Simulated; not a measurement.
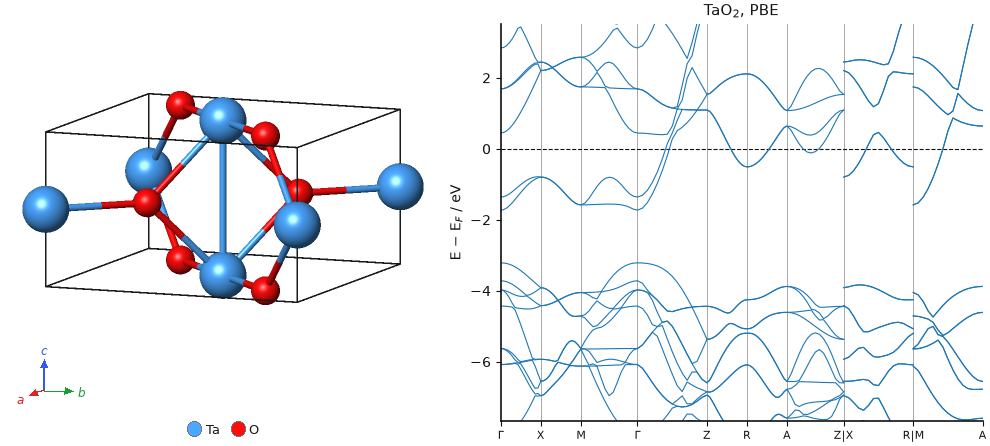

Band structure, beside the structure. Energies are counted from the Fermi level.

The material is TaO₂, space group P4_2/mnm, 6 atoms in the cell; a = 5.00 Å, b = 5.00 Å, c = 2.88 Å, α = 90.00°, β = 90.00°, γ = 90.00°.

Computed with an electronic-structure code: DFT PBE, scalar-relativistic, plane waves, PAW, no spin polarisation, 8×8×12 k mesh, 420 eV cutoff.

### Metal, semiconductor or insulator?

A metal: 2 bands cross the Fermi level along this path.

### On which lines of the path do bands cross the Fermi level?

Bands cross the Fermi level on Γ–Z, Z–R, R–A, A–Z, X–R and M–A, and not on Γ–X, X–M and M–Γ.

Spin-orbit coupling is left out, which matters for Ta.

Cost: a run of the PBE single point behind this (6 atoms in its input) took 2.8 min of wall time on one thread of Intel Xeon at 2.7 GHz, with a peak memory of 0.69 GiB. The host was shared, and the program was a development build.
